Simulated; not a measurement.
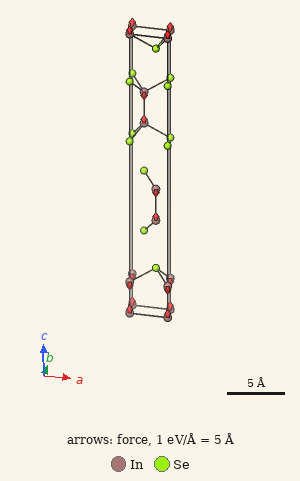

Starting geometry of solid InSe (set up in R3m) with the computed forces as red arrows. Style: ball-and-stick. Shown: the conventional cell (3 times the calculation's cell), from a free direction. Lengths and directions refer to the drawn axes.

Computed with an electronic-structure code, DFT PBEsol, scalar-relativistic, plane waves, PAW.

The input:
```yaml
crystal:
  lattice:
    - [1.9999996503, 1.1547003365, 8.31667]
    - [-1.9999996503, 1.1547003365, 8.31667]
    - [0.0, -2.309400673, 8.31667]
  atoms:
    - { symbol: In, position: [0.0, 0.0, 0.0] }
    - { symbol: In, position: [0.1122, 0.1122, 0.1122] }
    - { symbol: Se, position: [0.6155, 0.6155, 0.6155] }
    - { symbol: Se, position: [0.83, 0.83, 0.83] }
basis:
  ecutwfc: 420
kpoints:
  mp_grid: { grid: [12, 12, 12] }
hamiltonian:
  xc: pbesol
scf:
  occupations: { method: gaussian, width: 0.01 }
output:
  forces: true
  stress: true
  eigenvalues: true
relax:
  adjacent_minimum: "off"
  f_tol: 0.005
  max_steps: 80
  cell: { stress_tol: 0.05 }
```

Launched with:
```bash
dft run input.yaml --threads 1 --pin off --max-ram 2560MiB --backend cpu --events-out ev --progress --plain --runs-dir out
```

What follows when this structure is relaxed?

Answer. It isn't relaxed: the largest force vector, on In atoms, is 0.16 eV/Å. The final displacements follow the starting forces only in part (cosine between the two patterns 0.49). The energy falls by 1.0 meV per atom in 4 accepted moves (6 points after the start). The largest force component goes from 0.16 to 0.00055 eV/Å. Pressure: 0.24 GPa at the start and 0.00 GPa at the end. The line search rejected the trial step at point 1 of the run, counted from 0. The SCF was repeated once at an unchanged geometry on a basis and grid sized afresh for the cell, which shifted the energy by 0.1 meV per atom at most. The largest moves relative to the cell, 0.047 Å, are those of Se3 and Se4. Se3 goes along +c. By element the largest moves are Se 0.047 Å, In 0.030 Å. Cell: a = b 4.000 → 4.009 Å (+0.2 %), c 24.950 → 25.288 Å (+1.4 %). Volume +1.8 %. Some distances before and after: In1–In2 2.799 → 2.777 Å, In1–Se3 2.639 → 2.644 Å. The space group stays R3m (No. 160).

Cost: a run of the PBEsol cell relaxation behind this (4 atoms in its input) took 3.9 min of wall time on one thread of Intel Xeon 6975P-C (Granite Rapids), with a peak memory of 0.85 GiB. The host was shared, and the program was a development build.
